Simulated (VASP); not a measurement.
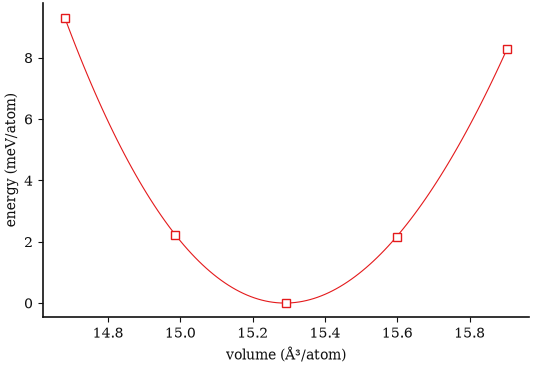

The figure shows the energy against volume.

How it was computed, with VASP 6.6.1: plane-wave DFT, no spin polarisation; energies at scaled volumes of the given cell, shape and fractions fixed, counted from the fit's minimum, third-order Birch-Murnaghan fit. Level: PBE with D3(BJ).

For which of these solids was it computed?
A. HfB₂, P6/mmm (No. 191)
B. TiAl₃, I4/mmm (No. 139)
C. SiO₂, P3_121 (No. 152)

Answer. B, TiAl₃: energy from 0.00 meV/atom to 9.31 meV/atom, V0 15.29 Å³/atom, B0 115 GPa. The others give: HfB₂, energy from 0.00 meV/atom to 14.01 meV/atom, V0 9.712 Å³/atom, B0 265 GPa; SiO₂, energy from 0.05 meV/atom to 14.44 meV/atom, V0 12.61 Å³/atom, B0 189 GPa.

For HfB₂, limits of the calculation: the atomic fractions, and in a volume scan the shape, are frozen while scaling, which makes layered, chain and framework solids too stiff.

For SiO₂, limits of the calculation: the atomic fractions, and in a volume scan the shape, are frozen while scaling, which makes layered, chain and framework solids too stiff.

For TiAl₃, limits of the calculation: the atomic fractions, and in a volume scan the shape, are frozen while scaling, which makes layered, chain and framework solids too stiff.

Timing: 18 timed runs behind this (PBE+D3(BJ) equation of state; inputs of 3 to 9 atoms) took 9.9 s to 2.9 min of wall time each (median 23 s), on 1 to 4 MPI ranks of various AMD EPYC and Intel Xeon processors. Launch command of the longest: `mpirun -np 2 vasp_std > vasp.out`. The hosts were shared with other jobs.
